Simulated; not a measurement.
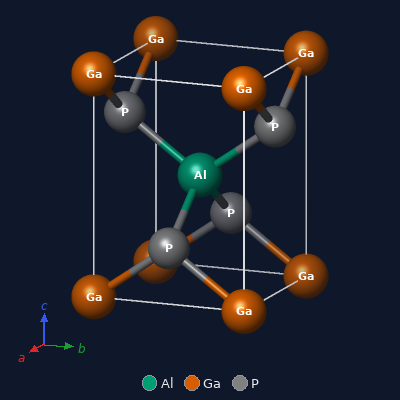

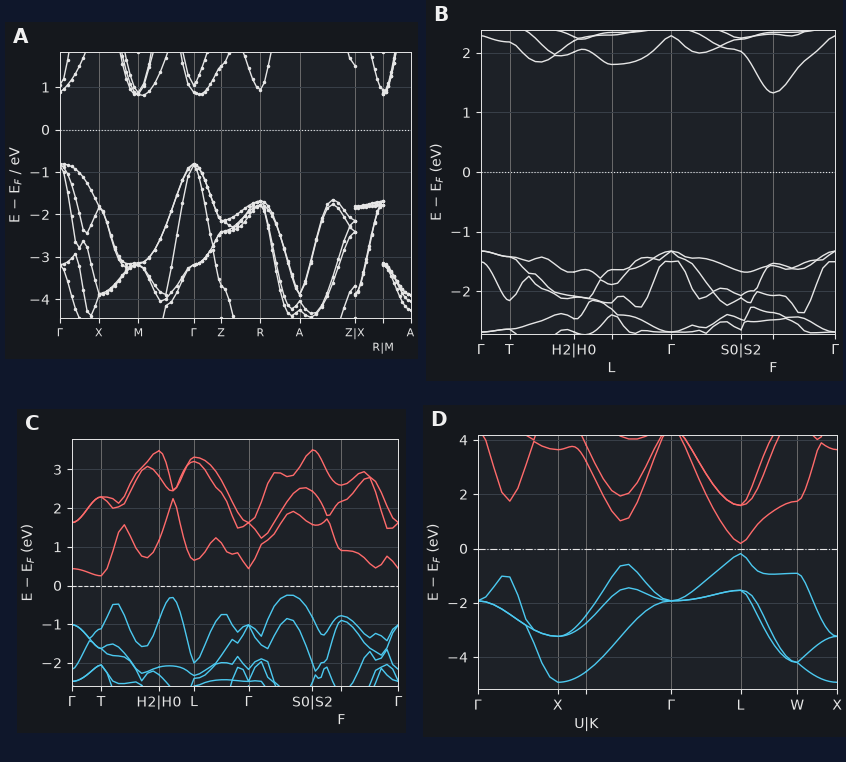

The first picture shows a structure, the second four computed band structures of different materials (energies from the Fermi level, put mid-gap where there is a gap). The structure was calculated with DFT, PBE, plane waves, PAW, no spin polarisation.

**Which plot belongs to the structure shown?**

A. The structure is AlGaP2, space group P-4m2, 4 atoms in the cell, and the calculation gives a gap of 1.6 eV. The others: B is RbLaS2, space group R-3m (No. 166), 4 atoms in the cell (PBE, gap 2.7 eV); C is AgBiS2, space group R-3m (No. 166), 4 atoms in the cell (PBE, gap 0.5 eV); D is PbSe, space group Fm-3m (No. 225), 2 atoms in the cell, rocksalt type (PBE, gap 0.4 eV).

Run times: 4 timed runs behind this (PBE band structure; inputs of 2 to 4 atoms) took 1.1 to 14 s of wall time each, on 2 to 4 threads of various Arm Neoverse and Intel Xeon processors. The hosts were shared with other jobs. The program was a development build.
